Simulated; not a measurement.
## Energy of Nb2O5 along a strain of the cell

System: Nb2O5 (C2/m, 7 atoms in the cell).
Method: DFT PBEsol, scalar-relativistic, plane waves, PAW, no spin polarisation.

The 5 runs differ only in the geometry, by a strain of the cell at fixed fractional positions. Against run 3, the strain is εxx = η and εyy = η. The structure derives from a Materials Project entry.

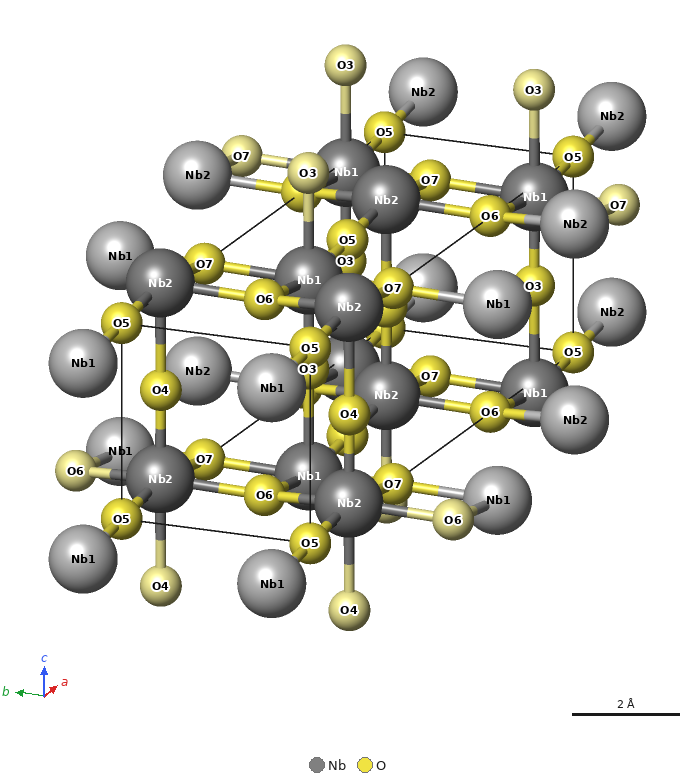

Figure 1. The structure of run 3 (ball-and-stick view of the cell 2 times as large as that of the calculation, set on its symmetry axes, seen at an oblique angle; neighbours outside the cell are drawn fainter; atoms are numbered from 1 in the order of the input).

### Input of run 3
```yaml
crystal:
  lattice:
    - [6.4340885832, -1.9102044668, 0.0099273672]
    - [6.4340885832, 1.9102044668, 0.0099273672]
    - [-0.0519054311, 0.0, 3.8590416237]
  atoms:
    - { symbol: Nb, position: [0.8533779805, 0.8533779805, 0.9376219976] }
    - { symbol: Nb, position: [0.1466220195, 0.1466220195, 0.0623780024] }
    - { symbol: O, position: [0.8511423768, 0.8511423768, 0.4867474222] }
    - { symbol: O, position: [0.1488576232, 0.1488576232, 0.5132525778] }
    - { symbol: O, position: [0.0, 0.0, 0.0] }
    - { symbol: O, position: [0.6848451588, 0.6848451588, 0.0037574677] }
    - { symbol: O, position: [0.3151548412, 0.3151548412, 0.9962425323] }
basis:
  ecutwfc: 420
kpoints:
  mp_grid: { grid: [8, 8, 8] }
hamiltonian:
  xc: pbesol
scf:
  occupations: { method: gaussian, width: 0.05 }
output:
  forces: true
  stress: true
  eigenvalues: true
```

Command:
```bash
dft run input.yaml --threads 2 --pin off --max-ram 5120MiB --backend cpu --events-out ev --progress --plain --runs-dir out
```

Run 4 differs from it as follows:
```diff
-    - [6.4340885832, -1.9102044668, 0.0099273672]
-    - [6.4340885832, 1.9102044668, 0.0099273672]
-    - [-0.0519054311, 0.0, 3.8590416237]
+    - [6.5949407978, -1.9579595785, 0.0099273672]
+    - [6.5949407978, 1.9579595785, 0.0099273672]
+    - [-0.0532030669, 0.0, 3.8590416237]
```

### Results, with one run withheld

```csv
run,strain parameter η (%),"free energy per atom, from the lowest run given (meV)",pressure (GPa),gap on the mesh (eV)
1,−5.0000,149.05,34.52,2.46
2,−2.5000,37.18,18.87,2.37
3,0.0000,0.00,6.85,2.28
4,2.5000,?,?,?
5,5.0000,90.39,−9.10,2.07
```

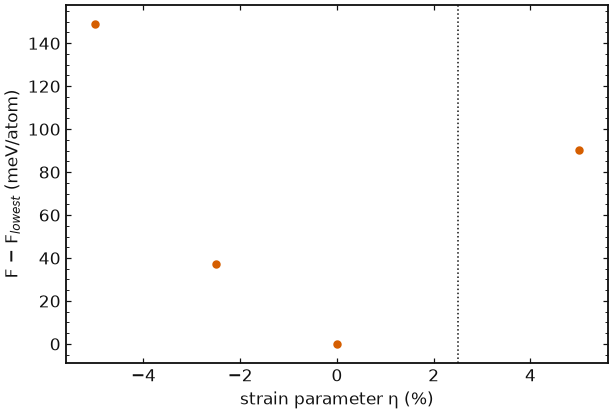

Figure 2. Free energy per atom of the runs given; the dotted line marks run 4.

Estimate the energy of run 4 from the others.

A quadratic polynomial in the coordinate, fitted to the 4 runs given, misses them by at most 4.31 meV per atom. With x = η + 0.6250, it reads F = 2.2086 − 11.771 x + 4.8967 x² (meV per atom). At run 4 it gives 13.24 meV per atom, and the run itself gives 22.00. The fit has its minimum at η = 0.5769 %. The gap on the mesh goes, without turning, from 2.46 eV in run 1 to 2.07 eV in run 5; run 4 has 2.18 eV. These are gaps of this functional on this mesh, which can miss the band edges; they aren't the measured gap.

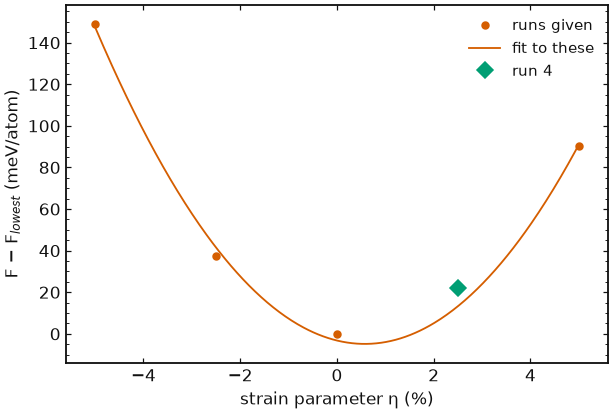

Figure 3. The fit and the withheld run.

### Output, shortened to warnings, some set-up lines, iterations and results (run 4)
```
Basis set: ecut = 420 eV, 1973 PW (Γ), exchange–correlation on 96×96×54 points (8 copies of the dense FFT grid, shifted against one another)
Symmetry: 4 space group operations
k-points: 150 of 512
Initial density: superposition of atomic densities (neutral atoms: chi_scale 0, normalization atom), corrected by the library's trained network
[...]
SCF iter   1: F=—  HF=-11800.983923 eV  |F-HF|=—  |Δ(HF+E_count)|=         —  Δρ=1.72e-2  dr2=2.53e-1  ethr=1.77e-3  ⟨swp⟩=6.3  Hψ=21985  notcnv=0  defer=2
SCF iter   2: F=—  HF=-11800.937821 eV  |F-HF|=—  |Δ(HF+E_count)|=   4.61e-2  Δρ=6.12e-3  dr2=3.40e-2  ethr=4.52e-4  ⟨swp⟩=2.0  Hψ=9543  notcnv=0  defer=200
SCF iter   3: F=—  HF=-11800.931780 eV  |F-HF|=—  |Δ(HF+E_count)|=   6.04e-3  Δρ=1.78e-3  dr2=2.30e-3  ethr=6.07e-5  ⟨swp⟩=2.0  Hψ=8150  notcnv=0  defer=50
SCF iter   4: F=—  HF=-11800.931975 eV  |F-HF|=—  |Δ(HF+E_count)|=   1.95e-4  Δρ=6.93e-4  dr2=4.68e-4  ethr=4.11e-6  ⟨swp⟩=2.0  Hψ=8916  notcnv=0  defer=50
SCF iter   5: F=—  HF=-11800.931921 eV  |F-HF|=—  |Δ(HF+E_count)|=   5.37e-5  Δρ=2.30e-4  dr2=4.78e-5  ethr=8.36e-7  ⟨swp⟩=2.0  Hψ=7797  notcnv=0  defer=50
SCF iter   6: F=—  HF=-11800.931666 eV  |F-HF|=—  |Δ(HF+E_count)|=   2.55e-4  Δρ=7.61e-5  dr2=7.94e-6  ethr=8.54e-8  ⟨swp⟩=2.0  Hψ=7600  notcnv=0  defer=50
SCF iter   7: F=—  HF=-11800.931667 eV  |F-HF|=—  |Δ(HF+E_count)|=   1.25e-6  Δρ=3.58e-5  dr2=1.57e-6  ethr=1.42e-8  ⟨swp⟩=2.0  Hψ=6893  notcnv=0  defer=50
SCF iter   8: F=—  HF=-11800.931668 eV  |F-HF|=—  |Δ(HF+E_count)|=   9.30e-7  Δρ=3.87e-5  dr2=1.43e-6  ethr=2.81e-9  ⟨swp⟩=2.0  Hψ=7909  notcnv=0  defer=50
SCF iter   9: F=-11800.931668 eV  HF=-11800.931668 eV  |F-HF|=1.03e-7  |Δ(HF+E_count)|=   5.91e-8  Δρ=6.12e-6  dr2=4.62e-8  ethr=1.79e-10  ⟨swp⟩=4.5  Hψ=21093  notcnv=0
SCF 1 converged in 9 iterations: F = -11800.931668 eV  dr2 = 4.62e-8
SCF converged after 9 iterations
Free energy (F): -11800.931668 eV
Harris-Foulkes:  -11800.931668 eV  (|F-HF|=1.03e-7)
Internal energy: -11800.931668 eV  (E = F + TS)
E sigma→0 (E₀):  -11800.931668 eV
Fermi energy:    7.155290 eV
--- Per-component energies (eV) ---
  E_band       = -495.474941
  E_kinetic    = 1656.824626
  E_local      = -4769.298495  (includes V_loc(G=0)·N_el)
  E_nonlocal   = 474.325954
  E_hartree    = 1711.320168
  E_xc         = -710.158042
  E_vxc        = -888.068981  (∫ρ·V_xc dr)
  E_paw        = -6793.839167  (= ΣΔE_a)
  E_vpaw       = -391.913917  (= ΣTr[D̂ρ^β])
  E_aug_tail   = 0.012189  (compensation charges beyond the density's cutoff)
  E_ewald      = -3370.672759
  E_core_change = 0.553857  (= ΣΔE_core)
  E_smearing   = -0.000000  (= −TS)
  E_closure    = 0.000000  (closes the sum)
  Σ components = -11800.931668   (vs F -11800.931668, Δ=0.00e0)
--- Forces (eV/Å), atoms counted from 1 ---
  atom   1  Nb     0.18131571     0.00000000     1.62092320
  atom   2  Nb    -0.18131571    -0.00000000    -1.62092320
  atom   3  O     -0.07551614    -0.00000000    -1.22001267
  atom   4  O      0.07551614     0.00000000     1.22001267
  atom   5  O      0.00000000     0.00000000     0.00000000
  atom   6  O      0.07332000     0.00000000     0.09774818
  atom   7  O     -0.07332000    -0.00000000    -0.09774818
  max |Σ_I F_I| component: 2.78e-17 eV/Å
--- Stress (GPa, compression-positive) ---
      -11.390491       0.000000      -0.136544
        0.000000     -10.356004       0.000000
       -0.136545       0.000000      14.926299
  P = ⅓ Tr σ = -2.2734 GPa (-22.734 kbar)
```

Cost: 5 timed runs behind this (PBEsol single point; inputs of 7 atoms) took 17 to 21 s of wall time each (median 19 s), on 2 threads of Intel Xeon at 2.7 GHz. The hosts were shared, and the program was a development build.
